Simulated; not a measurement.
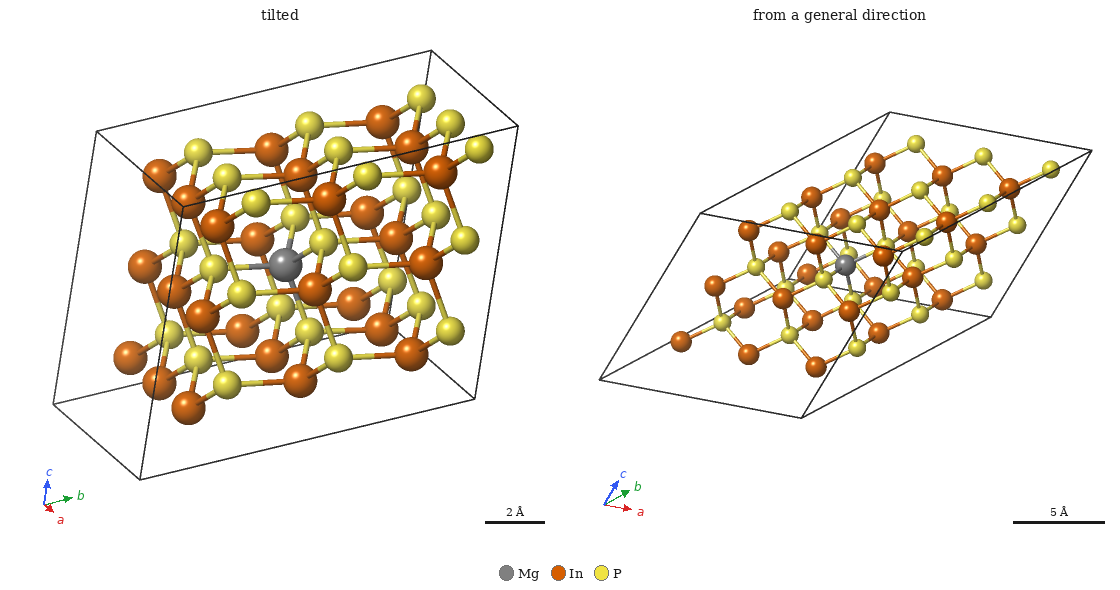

Ball-and-stick representation of a periodic structure, projected slightly off an axis and from a general direction. The supercell is outlined; an atom on or near a face, edge or corner is repeated at each equivalent position. The host is InP, in a cell of 54 sites, and the cell carries a charge of -1.

Question: What kind of defect was put in?

Answer: Magnesium on an indium site (a substitutional impurity). It is bonded to four P in a tetrahedral arrangement at about 2.5 Å.

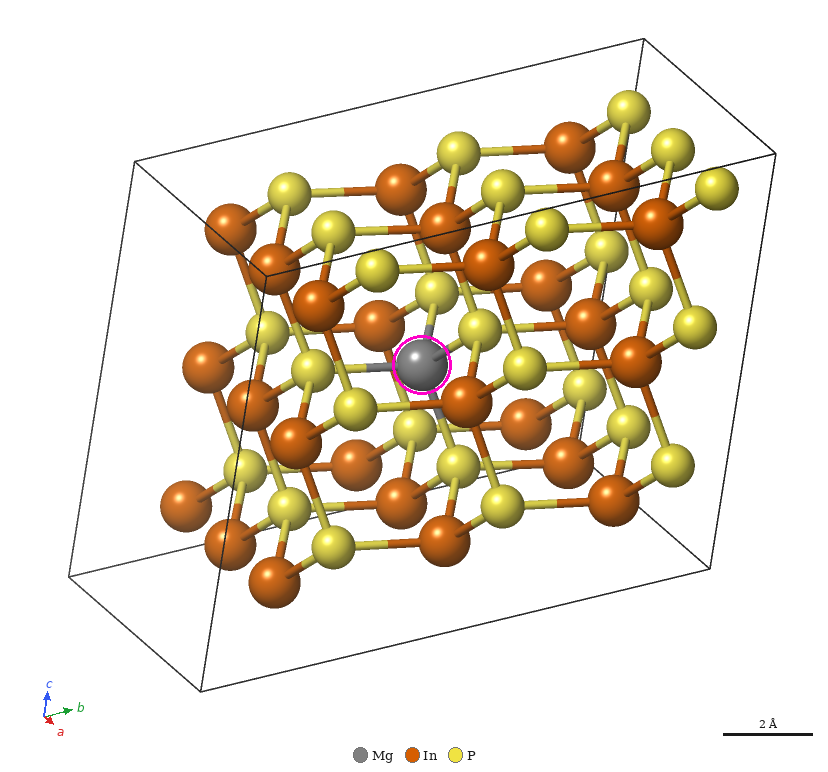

The same cell with a ring at the defect's site.

The atoms were relaxed in the host's cell with DFT PBE, scalar-relativistic, plane waves, PAW.

The PBE relaxation behind this (54 atoms in its input) took 64 s of wall time on 8 threads of AMD EPYC 9R45 (Zen 5), with a peak memory of 14 GiB. The machine was shared, and the program was a development build.
